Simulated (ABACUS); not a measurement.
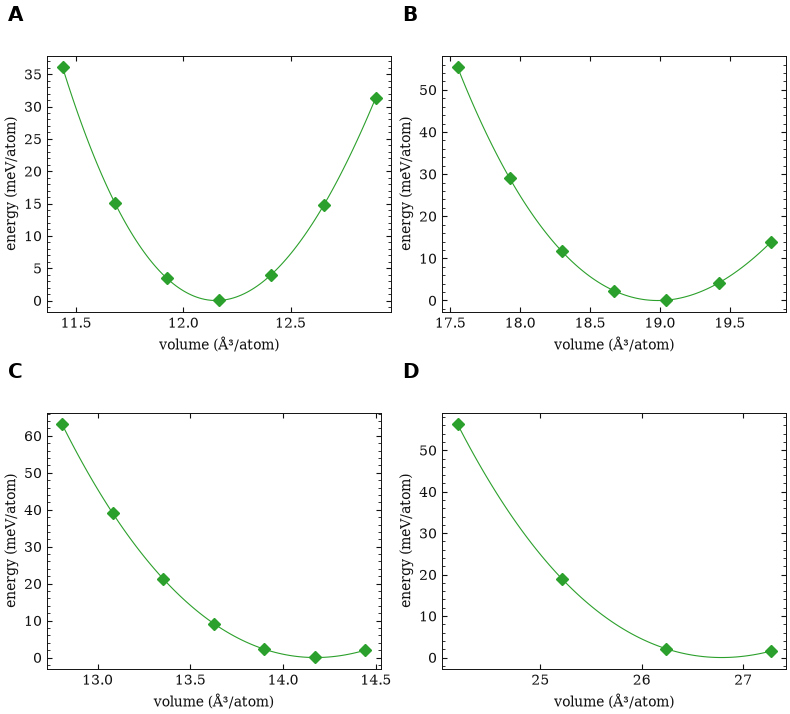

Each panel shows the energy against volume for one of these solids: BAs, F-43m (No. 216); InP, P6_3mc (No. 186); PtS, P4_2/mmc (No. 131); ZrN, Fm-3m (No. 225).

Method: DFT in plane waves or numerical atomic orbitals with pseudopotentials, no spin polarisation; energies at scaled volumes of the given cell, shape and fractions fixed, counted from the fit's minimum, third-order Birch-Murnaghan fit (ABACUS 3.10.1). Level: PBE.

**Which panel belongs to which solid?**

A is ZrN (energy from 0.02 meV/atom to 36.05 meV/atom, V0 12.15 Å³/atom, B0 246 GPa); B is PtS (energy from 0.09 meV/atom to 55.32 meV/atom, V0 18.98 Å³/atom, B0 140 GPa); C is BAs (energy from 0.05 meV/atom to 63.13 meV/atom, V0 14.18 Å³/atom, B0 130 GPa); D is InP (energy from 1.54 meV/atom to 56.26 meV/atom, V0 26.79 Å³/atom, B0 58.5 GPa).

For BAs, limits of the calculation: home made orbitals.

For InP, limits of the calculation: home made orbitals; the atomic fractions, and in a volume scan the shape, are frozen while scaling, which makes layered, chain and framework solids too stiff.

For PtS, limits of the calculation: spin-orbit coupling left out, heavy elements; the atomic fractions, and in a volume scan the shape, are frozen while scaling, which makes layered, chain and framework solids too stiff.

For ZrN, limits of the calculation: home made orbitals.

Time and hardware: 28 of the runs behind this (PBE equation of state; inputs of 2 to 4 atoms) took 3.3 s to 7 min of wall time each (median 7.2 s), on 4 MPI ranks of various AMD EPYC and Intel Xeon processors. Launch command of the longest: `OMP_NUM_THREADS=1 mpirun -np 4 abacus > log`. The hosts were shared, so the times are rough.
